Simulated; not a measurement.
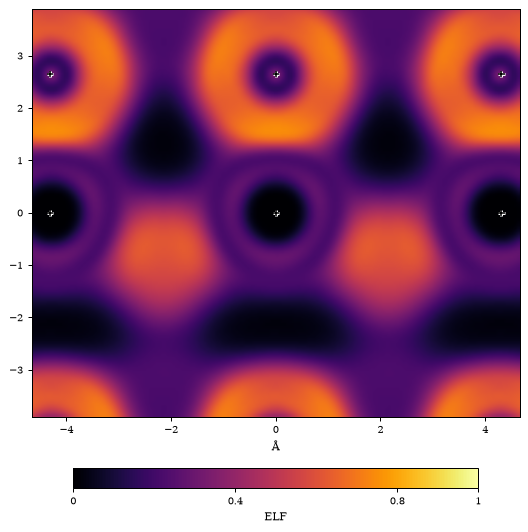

The ELF on a plane through atoms (crosses mark nuclei in the plane).

Theory: Kohn-Sham DFT of a periodic cell, PBE, built-in PAW.

Candidates:
A. InAs, a = 4.31 Å, b = 4.31 Å, c = 7.09 Å, α = 90.00°, β = 90.00°, γ = 120.00°. Space group P6₃mc; a cell that goes back to a database of computed crystals (as listed there, or changed since), not necessarily the ambient phase.
B. GaAs, a = 3.99 Å, b = 3.99 Å, c = 6.59 Å, α = 90.00°, β = 90.00°, γ = 120.00°. Space group P6₃mc; a cell that goes back to a database of computed crystals (as listed there, or changed since), not necessarily the ambient phase; computed pressure about 3 GPa in this cell.

### Which system is this?

Candidate A: InAs on the (010) plane of the conventional cell, which holds In and As. In–As (2.65 Å): the ELF peaks at about 0.75 between the atoms.

Of two timed runs behind this (PBE single point; inputs of 4 atoms), the shorter took 8.6 s of wall time and the longer 9.6 s, on 2 threads of Intel Xeon at 2.5 GHz (Skylake/Cascade Lake). The hosts were shared, and the program was a development build.
